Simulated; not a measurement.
Given this structure:

```
CELL_PARAMETERS angstrom
5.67250 0.00000 0.00000
0.00000 5.67250 0.00000
0.00000 0.00000 5.67250
ATOMIC_POSITIONS crystal
K 0.00000 0.00000 0.00000
H 0.50000 0.00000 0.00000
K 0.00000 0.50000 0.50000
H 0.50000 0.50000 0.50000
K 0.50000 0.00000 0.50000
H 0.00000 0.00000 0.50000
K 0.50000 0.50000 0.00000
H 0.00000 0.50000 0.00000
```

What does this file describe?

Its composition is KH. Space group Fm-3m (No. 225), lattice face-centred cubic. Its structure type: rock salt (NaCl type). Atoms per cell: 8 (4 K, 4 H). K bonds to six H in an octahedral arrangement at 2.84 Å. The coordination shell of H holds six K in an octahedral arrangement at 2.84 Å. The bonds build a three-dimensional framework.

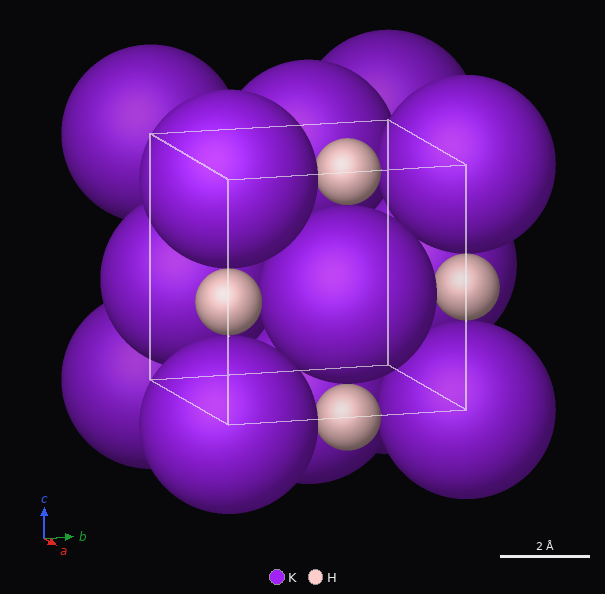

The figure gives a space-filling picture of the atoms, viewed slightly off an axis. The edges of the conventional unit cell are marked.

The model was built from a structure listed in the Materials Project. Earlier steps of the study may have refined or changed the cell and positions. An electronic-structure calculation with the program was run on it.

Cost: the PBE+D3(BJ) single point behind this (2 atoms in its input) took 0.67 s on one thread of Arm Neoverse V1, with a peak memory of 0.25 GiB. Command: `dft run input.yaml --threads 1 --pin off --max-ram 2048MiB --backend cpu --events-out ev --progress --plain --runs-dir out`. The host was shared, and the program was a development build.
